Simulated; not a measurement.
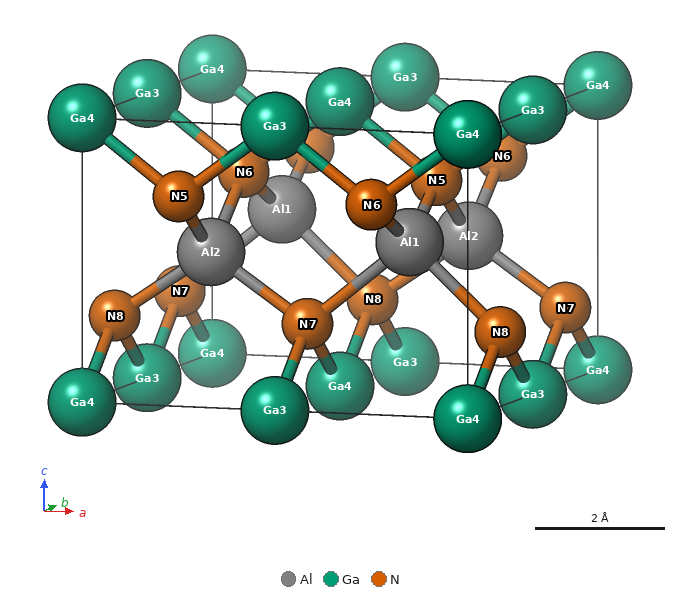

The structure (ball-and-stick view of the cell 2 times as large as that of the calculation, set on its symmetry axes, seen slightly off an axis; atoms are numbered from 1 in the order of the input). An atom can appear more than once, as a periodic image. Near neighbours in the periodic cell (some may lie outside the picture): Al has 4 N at 1.77 to 2.16 Å; Ga has 4 N at 1.97 Å; N has 2 Al at 1.77 to 2.16 Å and 2 Ga at 1.97 Å.

**Two runs on AlGaN2**

System: AlGaN2 (Cm, 8 atoms in the cell).
Method of run A: DFT PBE, scalar-relativistic, plane waves, PAW, PAW set soft_1, no spin polarisation.

The structure derives from a Materials Project entry. Text and figures count atoms from 1; the logs count them from 0 in places.

## The input, run A
```yaml
crystal:
  lattice:
    - [0.0, 0.0, 4.4629674098]
    - [-3.1681813042, 3.1681813042, 0.0]
    - [-3.1681813042, -3.1681813042, 0.0]
  atoms:
    - { symbol: Al, position: [0.564531056, 0.5151506481, 0.0151506481] }
    - { symbol: Al, position: [0.5, 0.0, 0.5] }
    - { symbol: Ga, position: [0.0, 0.5, 0.5] }
    - { symbol: Ga, position: [0.0, 1.0, 1.0] }
    - { symbol: "N", position: [0.7382069778, 0.25, 0.25] }
    - { symbol: "N", position: [0.7382069778, 0.75, 0.75] }
    - { symbol: "N", position: [0.2617930222, 0.25, 0.75] }
    - { symbol: "N", position: [0.2617930222, 0.75, 0.25] }
basis:
  ecutwfc: 420
kpoints:
  mp_grid: { grid: [6, 6, 6] }
hamiltonian:
  xc: pbe
  pseudopotentials: { kind: paw, paw: { folder: soft_1 } }
scf:
  occupations: { method: gaussian, width: 0.05 }
output:
  forces: true
  stress: true
  eigenvalues: true
```

Command:
```bash
dft run input.yaml --threads 2 --pin off --max-ram 4096MiB --backend cpu --events-out ev --progress --plain --runs-dir out
```

Hardware: 2 threads of Intel Xeon (Sapphire Rapids), 192 GiB of memory available, shared host.

## Output, shortened to warnings, some set-up lines, iterations and results (run A)
```
Basis set: ecut = 420 eV, 1759 PW (Γ), exchange–correlation on 60×60×60 points (8 copies of the dense FFT grid, shifted against one another)
Symmetry: 2 space group operations
k-points: 68 of 216 (time reversal used)
Initial density: superposition of atomic densities (chi_scale 0.1, normalization cell, long waves kept (reshape's long-wave potential 0.06 eV rms))
[...]
SCF iter   1: F=—  HF=-10187.481055 eV  |F-HF|=—  |Δ(HF+E_count)|=         —  Δρ=1.25e-1  dr2=1.38e1  ethr=3.10e-3  ⟨swp⟩=6.6  Hψ=9782  notcnv=0  defer=6
SCF iter   2: F=—  HF=-10183.731434 eV  |F-HF|=—  |Δ(HF+E_count)|=    3.75e0  Δρ=4.76e-2  dr2=1.15e0  ethr=3.10e-3  ⟨swp⟩=3.0  Hψ=5262  notcnv=0  defer=217
SCF iter   3: F=—  HF=-10183.489447 eV  |F-HF|=—  |Δ(HF+E_count)|=   2.42e-1  Δρ=2.11e-2  dr2=2.78e-1  ethr=2.20e-3  ⟨swp⟩=2.0  Hψ=2490  notcnv=0  defer=217
SCF iter   4: F=—  HF=-10183.448872 eV  |F-HF|=—  |Δ(HF+E_count)|=   4.06e-2  Δρ=2.79e-3  dr2=6.03e-3  ethr=5.35e-4  ⟨swp⟩=3.0  Hψ=4186  notcnv=0  defer=217
SCF iter   5: F=—  HF=-10183.451050 eV  |F-HF|=—  |Δ(HF+E_count)|=   2.18e-3  Δρ=2.62e-3  dr2=3.26e-3  ethr=1.16e-5  ⟨swp⟩=2.0  Hψ=4186  notcnv=0  defer=149
SCF iter   6: F=—  HF=-10183.450691 eV  |F-HF|=—  |Δ(HF+E_count)|=   3.59e-4  Δρ=2.79e-4  dr2=5.61e-5  ethr=6.27e-6  ⟨swp⟩=2.0  Hψ=3847  notcnv=0  defer=149
SCF iter   7: F=—  HF=-10183.450839 eV  |F-HF|=—  |Δ(HF+E_count)|=   1.49e-4  Δρ=8.21e-5  dr2=4.69e-6  ethr=1.08e-7  ⟨swp⟩=2.0  Hψ=3996  notcnv=0  defer=149
SCF iter   8: F=—  HF=-10183.450845 eV  |F-HF|=—  |Δ(HF+E_count)|=   5.29e-6  Δρ=5.84e-5  dr2=3.17e-6  ethr=9.02e-9  ⟨swp⟩=2.0  Hψ=3859  notcnv=0  defer=149
SCF iter   9: F=—  HF=-10183.450844 eV  |F-HF|=—  |Δ(HF+E_count)|=   4.20e-7  Δρ=2.09e-5  dr2=3.91e-7  ethr=6.09e-9  ⟨swp⟩=2.3  Hψ=3759  notcnv=0  defer=149
SCF iter  10: F=-10183.450844 eV  HF=-10183.450844 eV  |F-HF|=2.74e-9  |Δ(HF+E_count)|=   2.02e-8  Δρ=4.49e-6  dr2=1.61e-8  ethr=1.92e-10  ⟨swp⟩=10.0  Hψ=9599  notcnv=0
SCF 1 converged in 10 iterations: F = -10183.450844 eV  dr2 = 1.61e-8
SCF converged after 10 iterations
Free energy (F): -10183.450844 eV
Harris-Foulkes:  -10183.450844 eV  (|F-HF|=2.74e-9)
Internal energy: -10183.450844 eV  (E = F + TS)
E sigma→0 (E₀):  -10183.450844 eV
Fermi energy:    9.294400 eV
--- Per-component energies (eV) ---
  E_band       = -13.701074
  E_kinetic    = 791.699341
  E_local      = -3883.207095  (includes V_loc(G=0)·N_el)
  E_nonlocal   = -19.979612
  E_hartree    = 2246.103089
  E_xc         = -441.617338
  E_vxc        = -474.345169  (∫ρ·V_xc dr)
  E_paw        = -5444.639984  (= ΣΔE_a)
  E_vpaw       = -920.079110  (= ΣTr[D̂ρ^β])
  E_aug_tail   = 0.003256  (compensation charges beyond the density's cutoff)
  E_ewald      = -3431.812502
  E_smearing   = -0.000000  (= −TS)
  E_closure    = 0.000000  (closes the sum)
  Σ components = -10183.450844   (vs F -10183.450844, Δ=0.00e0)
--- Forces (eV/Å), atoms counted from 1 ---
  atom   1  Al     0.82344415     0.00000000    -4.92321430
  atom   2  Al    -0.41916925     0.00000000    -0.80058681
  atom   3  Ga    -0.07475326    -0.39818656     1.24272001
  atom   4  Ga    -0.07475326     0.39818656     1.24272001
  atom   5  N     -0.01103972    -1.42735337     1.03778909
  atom   6  N     -0.01103972     1.42735337     1.03778909
  atom   7  N     -0.42669569     0.00000000     0.53143077
  atom   8  N      0.19400553     0.00000000     0.63140066
  max |Σ_I F_I| component: 4.85e-5 eV/Å
--- Stress (GPa, compression-positive) ---
        0.107920       0.000000       0.028578
        0.000000       7.778893       0.000000
        0.028564       0.000000      -0.556325
  P = ⅓ Tr σ = 2.4435 GPa (24.435 kbar)
```

Run B used a changed input.

## The two runs side by side

| quantity | run A | run B |
| --- | --- | --- |
| outcome | converged | converged |
| free energy per atom (eV) | −1272.9314 | −1272.9878 |
| gap on the mesh (eV) | 2.00 | 2.42 |
| pressure (GPa) | 2.44 | 1.08 |
| largest force (eV/Å) | 4.992 | 3.496 |
| SCF iterations | 10 | 10 |
| irreducible k-points | 68 | 52 |
| plane waves at Γ | 1759 | 1759 |
| wall time (shared host) | 11 s | 8.8 s |

Which change of the input explains these differences?

The change (lines with − go, lines with + come):
```diff
-    - { symbol: Al, position: [0.564531056, 0.5151506481, 0.0151506481] }
+    - { symbol: Al, position: [0.456979296, 0.5, 0.0] }
```

With the same functional and potentials, run B lies 56.4 meV per atom lower. The gap on the mesh goes from 2.00 to 2.42 eV. The pressure goes from 2.44 to 1.08 GPa. The largest force goes from 4.992 to 3.496 eV/Å. The number of SCF iterations is the same. The irreducible k-points go from 68 to 52.

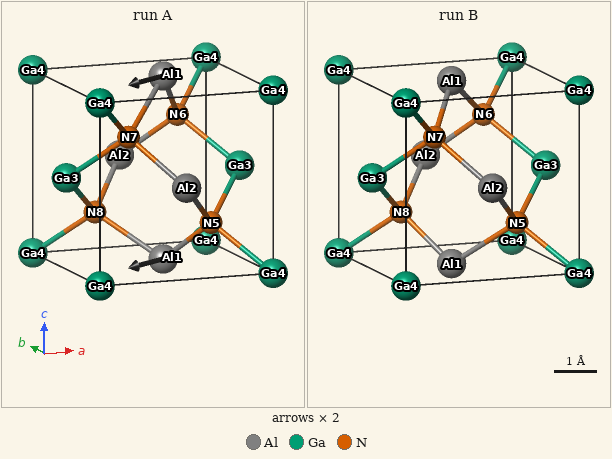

The two input geometries at one scale (ball-and-stick view of the cell of the calculation, seen at an oblique angle). The black arrows on the first give the shifts of the atoms relative to the cell, magnified 2 times. The largest move is that of Al1, 0.49 Å. Ga and N stay in place. The lattice vectors keep their values. Among the contacts that change: Al1–N7 2.156 → 1.808 Å, Al1–N5 1.766 → 2.021 Å, Al1–N8 2.010 → 1.808 Å.

## Output, shortened to warnings, some set-up lines, iterations and results (run B)
```
Basis set: ecut = 420 eV, 1759 PW (Γ), exchange–correlation on 60×60×60 points (8 copies of the dense FFT grid, shifted against one another)
Symmetry: 4 space group operations
k-points: 52 of 216 (time reversal used)
Initial density: superposition of atomic densities (chi_scale 0.1, normalization cell, long waves kept (reshape's long-wave potential 0.06 eV rms))
[...]
SCF iter   1: F=—  HF=-10187.855264 eV  |F-HF|=—  |Δ(HF+E_count)|=         —  Δρ=1.24e-1  dr2=1.36e1  ethr=3.10e-3  ⟨swp⟩=6.7  Hψ=7371  notcnv=0  defer=2
SCF iter   2: F=—  HF=-10184.173866 eV  |F-HF|=—  |Δ(HF+E_count)|=    3.68e0  Δρ=4.75e-2  dr2=1.13e0  ethr=3.10e-3  ⟨swp⟩=3.0  Hψ=3992  notcnv=0  defer=176
SCF iter   3: F=—  HF=-10183.939023 eV  |F-HF|=—  |Δ(HF+E_count)|=   2.35e-1  Δρ=2.10e-2  dr2=2.76e-1  ethr=2.18e-3  ⟨swp⟩=2.0  Hψ=1894  notcnv=0  defer=176
SCF iter   4: F=—  HF=-10183.899948 eV  |F-HF|=—  |Δ(HF+E_count)|=   3.91e-2  Δρ=2.63e-3  dr2=5.38e-3  ethr=5.31e-4  ⟨swp⟩=3.0  Hψ=3178  notcnv=0  defer=176
SCF iter   5: F=—  HF=-10183.902577 eV  |F-HF|=—  |Δ(HF+E_count)|=   2.63e-3  Δρ=2.61e-3  dr2=3.10e-3  ethr=1.04e-5  ⟨swp⟩=2.0  Hψ=3181  notcnv=0  defer=124
SCF iter   6: F=—  HF=-10183.901936 eV  |F-HF|=—  |Δ(HF+E_count)|=   6.42e-4  Δρ=2.72e-4  dr2=5.35e-5  ethr=5.96e-6  ⟨swp⟩=2.0  Hψ=2879  notcnv=0  defer=124
SCF iter   7: F=—  HF=-10183.902105 eV  |F-HF|=—  |Δ(HF+E_count)|=   1.69e-4  Δρ=8.47e-5  dr2=4.94e-6  ethr=1.03e-7  ⟨swp⟩=2.0  Hψ=3057  notcnv=0  defer=124
SCF iter   8: F=—  HF=-10183.902110 eV  |F-HF|=—  |Δ(HF+E_count)|=   5.39e-6  Δρ=6.87e-5  dr2=4.37e-6  ethr=9.49e-9  ⟨swp⟩=2.0  Hψ=2943  notcnv=0  defer=124
SCF iter   9: F=—  HF=-10183.902109 eV  |F-HF|=—  |Δ(HF+E_count)|=   7.69e-7  Δρ=1.68e-5  dr2=2.36e-7  ethr=8.41e-9  ⟨swp⟩=2.0  Hψ=2240  notcnv=0  defer=124
SCF iter  10: F=-10183.902110 eV  HF=-10183.902110 eV  |F-HF|=2.00e-9  |Δ(HF+E_count)|=   3.75e-8  Δρ=3.05e-6  dr2=6.48e-9  ethr=1.92e-10  ⟨swp⟩=10.3  Hψ=7542  notcnv=0
SCF 1 converged in 10 iterations: F = -10183.902110 eV  dr2 = 6.48e-9
SCF converged after 10 iterations
Free energy (F): -10183.902110 eV
Harris-Foulkes:  -10183.902110 eV  (|F-HF|=2.00e-9)
Internal energy: -10183.902110 eV  (E = F + TS)
E sigma→0 (E₀):  -10183.902110 eV
Fermi energy:    9.391400 eV
--- Per-component energies (eV) ---
  E_band       = -12.916622
  E_kinetic    = 791.230224
  E_local      = -3878.113586  (includes V_loc(G=0)·N_el)
  E_nonlocal   = -20.290997
  E_hartree    = 2244.277550
  E_xc         = -441.512712
  E_vxc        = -474.229344  (∫ρ·V_xc dr)
  E_paw        = -5444.584320  (= ΣΔE_a)
  E_vpaw       = -920.072143  (= ΣTr[D̂ρ^β])
  E_aug_tail   = 0.003251  (compensation charges beyond the density's cutoff)
  E_ewald      = -3434.911520
  E_smearing   = -0.000000  (= −TS)
  E_closure    = 0.000000  (closes the sum)
  Σ components = -10183.902110   (vs F -10183.902110, Δ=0.00e0)
--- Forces (eV/Å), atoms counted from 1 ---
  atom   1  Al     0.00000000     0.00000000     3.49617756
  atom   2  Al     0.00000000     0.00000000     0.54130273
  atom   3  Ga     0.00000000     0.00000000    -0.83329841
  atom   4  Ga     0.00000000     0.00000000    -0.83329841
  atom   5  N     -0.00000000     0.33305765    -0.48693388
  atom   6  N     -0.00000000    -0.33305765    -0.48693388
  atom   7  N      0.83834719     0.00000000    -0.69851941
  atom   8  N     -0.83834719     0.00000000    -0.69851941
  max |Σ_I F_I| component: 2.31e-5 eV/Å
--- Stress (GPa, compression-positive) ---
        4.362435       0.000000       0.000000
        0.000000      -0.802892       0.000000
        0.000000       0.000000      -0.322663
  P = ⅓ Tr σ = 1.0790 GPa (10.790 kbar)
```
